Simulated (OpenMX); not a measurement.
**Energy of AlCu along an even scaling of the cell**

System: AlCu (P-1, 10 atoms in the cell).
Method: Kohn-Sham DFT of a periodic cell, LDA, OpenMX 2013 LDA set, no spin polarisation (OpenMX 3.8.5).

The 7 runs differ only in the geometry, by an even scaling of the cell at fixed fractional positions. The structure derives from a Materials Project entry.

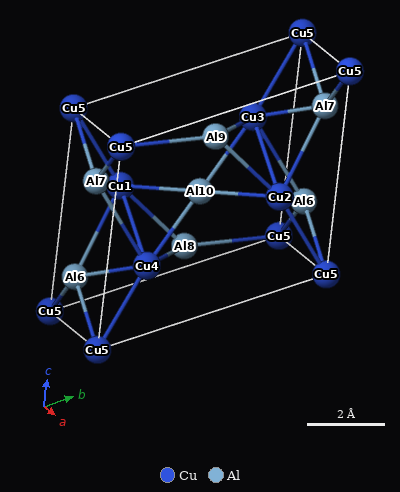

Figure 1. The structure of run 4 (ball-and-stick view of the cell of the calculation, seen slightly off an axis; atoms are numbered from 1 in the order of the input).

## Input of run 4
```
System.CurrrentDirectory             ./
System.Name                          AlCu
DATA.PATH                            ./DFT_DATA13
level.of.stdout                      1
level.of.fileout                     0
Species.Number                       2
<Definition.of.Atomic.Species
  Cu  Cu6.0H-s3p2d2          Cu_CA13H
  Al  Al7.0-s2p2d1           Al_CA13
Definition.of.Atomic.Species>

Atoms.Number                         10
Atoms.SpeciesAndCoordinates.Unit     FRAC
<Atoms.SpeciesAndCoordinates
    1  Cu    0.1090464200    0.2274545600    0.5543746400   9.500  9.500
    2  Cu    0.8909535800    0.7725454400    0.4456253600   9.500  9.500
    3  Cu    0.2603027900    0.7584930400    0.7241683700   9.500  9.500
    4  Cu    0.7396972100    0.2415069600    0.2758316300   9.500  9.500
    5  Cu    0.0000000000    0.0000000000    0.0000000000   9.500  9.500
    6  Al    0.3768320900    0.0062290800    0.2394082900   1.500  1.500
    7  Al    0.6231679100    0.9937709200    0.7605917100   1.500  1.500
    8  Al    0.1548502900    0.5395164400    0.1504225900   1.500  1.500
    9  Al    0.8451497100    0.4604835600    0.8495774100   1.500  1.500
   10  Al    0.5000000000    0.5000000000    0.5000000000   1.500  1.500
Atoms.SpeciesAndCoordinates>

Atoms.UnitVectors.Unit               Ang
<Atoms.UnitVectors
     4.0557218394    0.0000000000    0.0000000000
     2.0103045806    5.9866617049    0.0000000000
     2.0213045388    2.0893196188    5.6168710130
Atoms.UnitVectors>

scf.XcType                           LDA
scf.SpinPolarization                 off
scf.ElectronicTemperature            580.226
scf.energycutoff                     500.0
scf.maxIter                          100
scf.EigenvalueSolver                 band
scf.Kgrid                            7 5 5
scf.Mixing.Type                      rmm-diisk
scf.Init.Mixing.Weight               0.05
scf.Min.Mixing.Weight                0.001
scf.Max.Mixing.Weight                0.3
scf.Mixing.History                   25
scf.Mixing.StartPulay                8
scf.criterion                        1.0e-8
scf.stress.tensor                    on
MD.Type                              nomd
Band.dispersion                      on
Band.Nkpath                          7
<Band.kpath
   13   0.500000  0.000000  0.000000    0.000000  0.000000  0.000000  X G
    9   0.000000  0.000000  0.000000    0.000000  0.500000  0.000000  G Y
   14   0.500000  0.500000  0.000000    0.000000  0.000000  0.000000  L G
    9   0.000000  0.000000  0.000000    0.000000  0.000000  0.500000  G Z
   14   0.500000  0.000000  0.500000    0.000000  0.000000  0.000000  N G
   10   0.000000  0.000000  0.000000    0.000000  0.500000  0.500000  G M
   13   0.500000  0.500000  0.500000    0.000000  0.000000  0.000000  R G
Band.kpath>
```

Command:
```bash
openmx AlCu.dat -nt 1 > AlCu.std
```

Lattice vectors (Å) and fractional positions of run 4:
```
   4.055722    0.000000    0.000000
   2.010305    5.986662    0.000000
   2.021305    2.089320    5.616871
Cu  0.109046  0.227455  0.554375
Cu  0.890954  0.772545  0.445625
Cu  0.260303  0.758493  0.724168
Cu  0.739697  0.241507  0.275832
Cu  0.000000  0.000000  0.000000
Al  0.376832  0.006229  0.239408
Al  0.623168  0.993771  0.760592
Al  0.154850  0.539516  0.150423
Al  0.845150  0.460484  0.849577
Al  0.500000  0.500000  0.500000
```

Run 6 has the same physical settings and fractional positions; its lattice vectors (Å) are:
```
   4.109093    0.000000    0.000000
   2.036759    6.065443    0.000000
   2.047904    2.116814    5.690786
```

## Results, with one run withheld

| run | volume per atom (Å³) | free energy per atom, from the lowest run given (meV) |
| --- | --- | --- |
| 1 | 12.820 | 5.91 |
| 2 | 13.092 | 0.49 |
| 3 | 13.365 | 0.00 |
| 4 | 13.638 | 3.98 |
| 5 | 13.911 | 11.88 |
| 6 | 14.183 | ? |
| 7 | 14.456 | 37.72 |

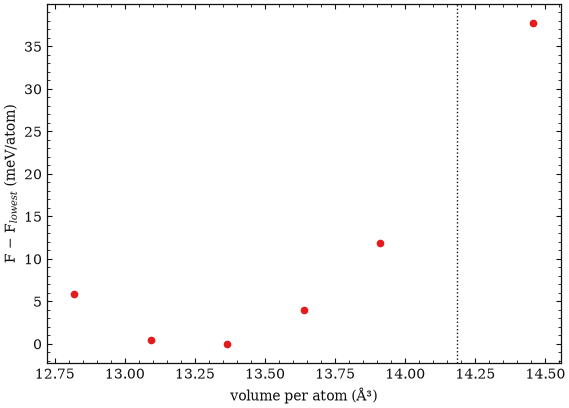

Figure 2. Free energy per atom of the runs given; the dotted line marks run 6.

What should run 6 give?

A cubic polynomial in V^(−2/3) (the Birch–Murnaghan form), fitted to the 6 runs given, misses them by at most 0.01 meV per atom. With x = V^(−2/3) − 0.17612 Å⁻², it reads F = 1.9054 − 1862.9 x + 3.8044e+05 x² + 8.3446e+05 x³ (meV per atom). At run 6 it gives 23.23 meV per atom, and the run itself gives 23.21. The fit has its minimum at 13.255 Å³ per atom, where V d²F/dV² gives 132 GPa. Cell shape and fractional positions are held, so this is the stiffness under even scaling; the relaxed bulk modulus wasn't computed.

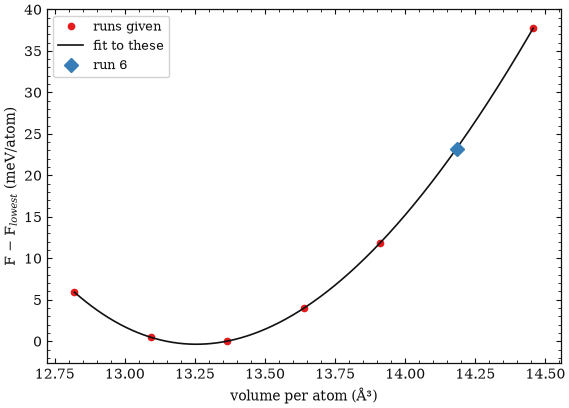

Figure 3. The fit and the withheld run.

## Some lines of the output (run 6)
```
[...]
  Cell_Volume =    957.143768990880 (Bohr^3)
        Total energy (Hartree) at MD = 1
   kloop=0
   kloop=1
   kloop=87
```

Notes: With a small basis of atomic orbitals these values can differ much from converged plane-wave results.

Wall times with 10 atoms in the input, where recorded: LDA single point (5 runs), 6.1 to 7.3 min each; LDA band structure, 7 min. They ran on one thread of Arm Neoverse V2. The times give a sense of scale, and aren't a controlled comparison. The hosts were shared, so the times are rough.
